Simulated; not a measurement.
A series of calculations on Al

**1. Relaxation**

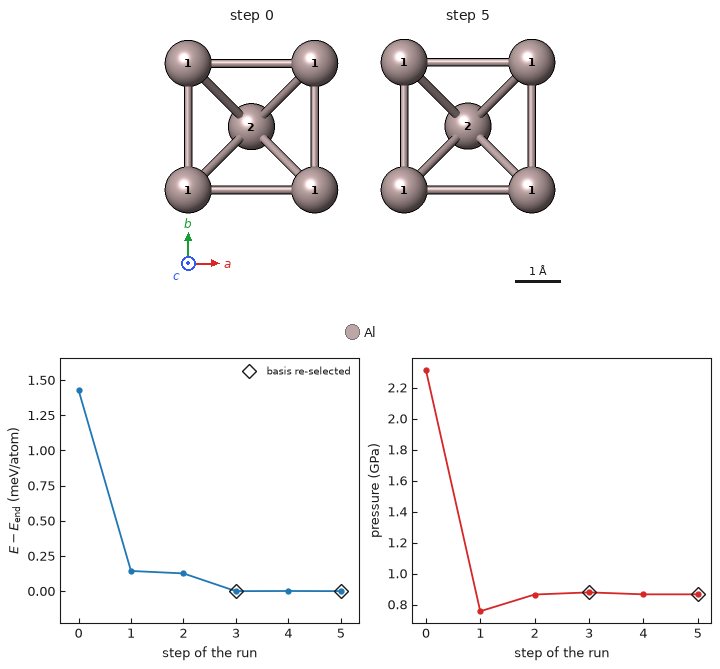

First and last geometry of a relaxation of solid Al (set up in I4/mmm), with the history of the run. A ball-and-stick model of the cell of the calculation, seen along the c axis.

Case: uniaxial strain along c of -4.5 %; a, b and atoms relaxed.

Computed with DFT PBEsol, scalar-relativistic, plane waves, PAW.

Input
```yaml
crystal:
  lattice:
    - [2.0302828835, 2.0302828835, 0.0]
    - [-2.0302828835, 2.0302828835, 0.0]
    - [0.0, 0.0, 3.8346999332]
  atoms:
    - { symbol: Al, position: [0.0, 0.0, 0.0] }
    - { symbol: Al, position: [0.5, 0.5, 0.5] }
basis:
  ecutwfc: 420
kpoints:
  mp_grid: { grid: [18, 18, 14] }
hamiltonian:
  xc: pbesol
scf:
  occupations: { method: gaussian, width: 0.1 }
output:
  forces: true
  stress: true
  eigenvalues: true
relax:
  adjacent_minimum: "off"
  f_tol: 0.008
  max_steps: 40
  cell: { stress_tol: 0.015, fix: [c, angles] }
```

Command:
```bash
dft run input.yaml --threads 1 --pin off --max-ram 2560MiB --backend cpu --events-out ev --progress --plain --runs-dir out
```

### Read the history and describe the run.

It converged. The atoms keep their places relative to the cell (all moves are under 0.005 Å). The volume changes by +1.7 %, with a = b 2.871 → 2.896 Å (+0.9 %), c unchanged at 3.835 Å. Among the contacts that change: Al1–Al1 2.871 → 2.896 Å, Al1–Al2 2.793 → 2.805 Å. The space group stays I4/mmm (No. 139). The energy falls by 1.4 meV per atom in 3 accepted moves (5 points after the start). All forces vanish by symmetry, so only the cell relaxes. Pressure: 2.31 GPa at the start and 0.87 GPa at the end. The SCF was repeated twice at an unchanged geometry on a basis and grid sized afresh for the cell, which shifted the energy by 0.1 meV per atom at most.

| step | E − E(0), meV/atom | pressure, GPa | volume, Å³/atom | note |
| --- | --- | --- | --- | --- |
| 0 | 0.00 | 2.31 | 15.807 |  |
| 1 | -1.29 | 0.76 | 16.097 |  |
| 2 | -1.30 | 0.86 | 16.076 |  |
| 3 | -1.43 | 0.88 | 16.076 | same geometry, new basis |
| 4 | -1.43 | 0.87 | 16.078 |  |
| 5 | -1.43 | 0.87 | 16.078 | same geometry, new basis |

**2. Relaxation**

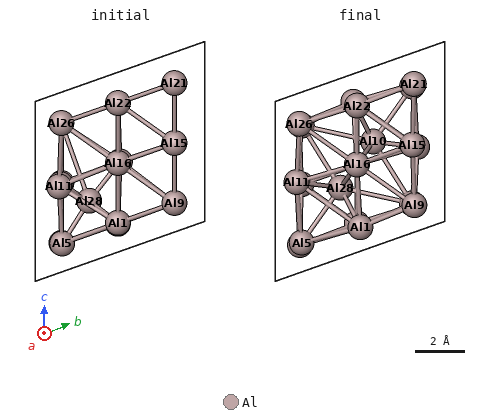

The structure of a defect cell of composition Al before (left) and after (right) a relaxation, at one scale.

A ball-and-stick model of the cell of the calculation, reduced to other axes (origin shifted), seen along the a axis. Lengths and directions refer to the drawn axes.

Case: Al interstitial, charge +0, atoms relaxed at the host's cell.

Computed with DFT PBE, scalar-relativistic, plane waves, PAW.

Input
```yaml
crystal:
  lattice:
    - [-6.0624313445, -6.0624313445, 0.0]
    - [0.0, -6.0624313445, 6.0624313445]
    - [-6.0624313445, 0.0, 6.0624313445]
  atoms:
    - { symbol: Al, position: [0.6667829738, -0.0101371923, 0.0010926117] }
    - { symbol: Al, position: [0.3333333333, 0.0, 0.0] }
    - { symbol: Al, position: [0.0, 0.0, 0.0] }
    - { symbol: Al, position: [0.6664984201, 0.340245665, -0.0045129033] }
    - { symbol: Al, position: [0.3378962673, 0.3299602949, -0.0046136768] }
    - { symbol: Al, position: [0.0, 0.3333333333, 0.0] }
    - { symbol: Al, position: [0.6666666667, 0.6666666667, 0.0] }
    - { symbol: Al, position: [0.3333333333, 0.6666666667, 0.0] }
    - { symbol: Al, position: [0.0, 0.6666666667, 0.0] }
    - { symbol: Al, position: [0.6789504221, -0.0197376246, 0.3378817912] }
    - { symbol: Al, position: [0.3197424818, 0.0195075165, 0.3185017329] }
    - { symbol: Al, position: [0.0, 0.0, 0.3333333333] }
    - { symbol: Al, position: [0.6666666667, 0.3333333333, 0.3333333333] }
    - { symbol: Al, position: [0.327280595, 0.3514126207, 0.3285393728] }
    - { symbol: Al, position: [0.0, 0.3333333333, 0.3333333333] }
    - { symbol: Al, position: [0.6666666667, 0.6666666667, 0.3333333333] }
    - { symbol: Al, position: [0.3333333333, 0.6666666667, 0.3333333333] }
    - { symbol: Al, position: [1.0, 0.6666666667, 0.3333333333] }
    - { symbol: Al, position: [0.6666666667, 0.0, 0.6666666667] }
    - { symbol: Al, position: [0.3333333333, 0.0, 0.6666666667] }
    - { symbol: Al, position: [0.0, 0.0, 0.6666666667] }
    - { symbol: Al, position: [0.6666666667, 0.3333333333, 0.6666666667] }
    - { symbol: Al, position: [0.3333333333, 0.3333333333, 0.6666666667] }
    - { symbol: Al, position: [1.0, 0.3333333333, 0.6666666667] }
    - { symbol: Al, position: [0.6666666667, 0.6666666667, 0.6666666667] }
    - { symbol: Al, position: [0.3333333333, 0.6666666667, 0.6666666667] }
    - { symbol: Al, position: [0.0, 0.6666666667, 0.6666666667] }
    - { symbol: Al, position: [0.4966244308, 0.158068857, 0.1802315162] }
basis:
  ecutwfc: 420
  xc_grid: 2
kpoints:
  mp_grid: { grid: [6, 6, 6], shift: [0.0, 0.0, 0.0] }
hamiltonian:
  xc: pbe
scf:
  occupations: { method: gaussian, width: 0.1 }
output:
  forces: true
  stress: false
  eigenvalues: true
  write_density: true
  write_potential: true
  elf: true
  volumetric_format: npy
relax:
  adjacent_minimum: "off"
  f_tol: 0.025
  max_steps: 45
```

Launched with:
```bash
dft run input.yaml --threads 4 --pin off --max-ram 8192MiB --backend cpu --events-out ev --progress --plain --runs-dir out
```

What changed between the two?

Answer. After 13 accepted moves (16 points after the start) the energy has fallen by 5.882 eV per cell of the calculation. The largest force component goes from 9.8 to 0.0024 eV/Å. The line search rejected the trial step at point 9 of the run, counted from 0. 2 steps only repeated the SCF at the same geometry. The forces were under the threshold at step 3 (counted from 0), but the run went on from there. The atom that moves furthest is Al10 (0.99 Å roughly along [−1 1 1]). The lattice vectors keep their values. Some distances before and after: Al10–Al27 3.941 → 2.781 Å, Al1–Al10 2.900 → 3.925 Å, Al10–Al11 3.007 → 3.927 Å, Al10–Al14 3.101 → 3.928 Å. Bond angles that change, for instance: Al1–Al28–Al14 173.4° → 138.9°, Al4–Al28–Al11 170.6° → 138.9°, Al1–Al28–Al10 88.1° → 110.5°.

**3. Series**

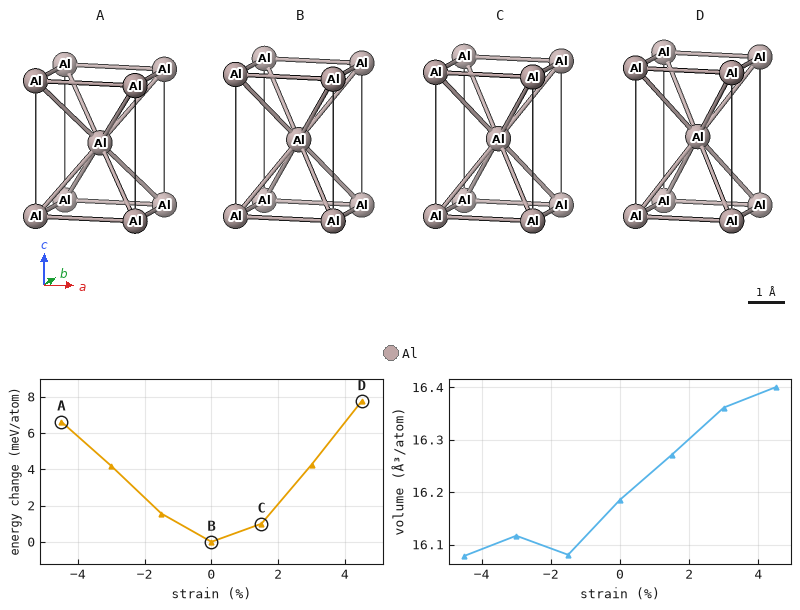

Members of a series of calculations on crystalline Al (set up in Fm-3m), marked on the first curve. A ball-and-stick model of the cell of the calculation, seen slightly off an axis.

The calculation used an electronic-structure code, DFT PBEsol, scalar-relativistic, plane waves, PAW. Settings: plane-wave cutoff 420 eV; k-point mesh 18 × 18 × 14; occupations gaussian; smearing width 0.1 eV; no spin polarisation.

**Which kind of strain is it, and how does the structure respond?**

Uniaxial strain along c; a, b and atoms relaxed. A (strain −4.5 %): energy change 6.6 meV/atom, volume 16.08 Å³ per atom. B (strain 0.0 %): energy change 0.0 meV/atom, volume 16.19 Å³ per atom. C (strain 1.5 %): energy change 1.0 meV/atom, volume 16.27 Å³ per atom. D (strain 4.5 %): energy change 7.8 meV/atom, volume 16.40 Å³ per atom. The rest compares A with D. The drawn cell changes as follows: a = b 2.896 → 2.796 Å (−3.5 %), c 3.835 → 4.196 Å (+9.4 %); the volume changes by +2.0 %. Among the bonded contacts that change: Al–Al 2.896 → 2.796 Å, Al–Al 2.805 → 2.883 Å.

**4. Defect**

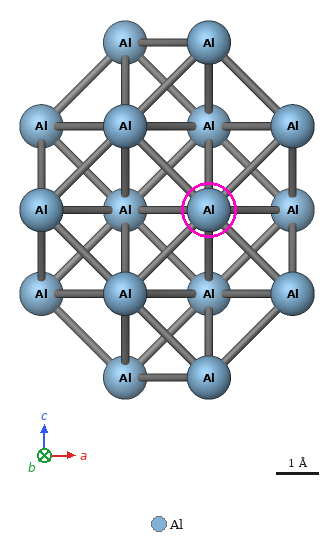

Perfect Al. Style: ball-and-stick. Shown: the atoms within 4.6 Å of one point, in a slice 5.0 Å thick across the line of sight, along the b axis.

Method: DFT PBE, scalar-relativistic, plane waves, PAW. Set-up: plane-wave cutoff 420 eV; k-point mesh 6 × 6 × 6; occupations gaussian; smearing width 0.1 eV; no spin polarisation. The cell is small and the k-mesh coarse, so the numbers are rough. The axes drawn are those of the host's conventional cell.

An extra aluminium atom is put between the host's atoms (an interstitial) at the ringed place, in charge state 0. The supercell has 27 sites, and the atoms are relaxed at the host's cell.

Q: How do the neighbours respond?

A: The Al atom starts with 6 Al at 2.02 Å around its place and ends with 6 Al at 2.34 to 2.77 Å. Of the host's atoms, an aluminium atom moves furthest from its site, by 1.16 Å. The Al atom itself moves about 0.79 Å from where it was put, the exact value depending on how a shift of the host is counted.

The relaxed defect, seen from the same direction:

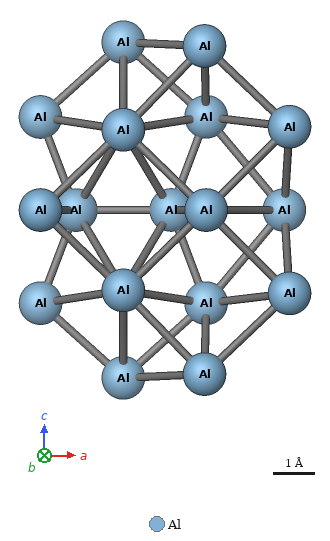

Wall time of the runs, where recorded: PBEsol single point (2 atoms), 5.1 s on one thread; PBE single point (27 atoms), 5.8 s on 4 threads; PBEsol cell relaxation (6 runs, 2 atoms), 13 to 24 s each on one thread; PBE relaxation (28 atoms), 13 min on 4 threads. They ran on Intel Xeon Platinum 8488C (Sapphire Rapids). The times give a sense of scale, and aren't a controlled comparison. The machines were shared, and the program was a development build.
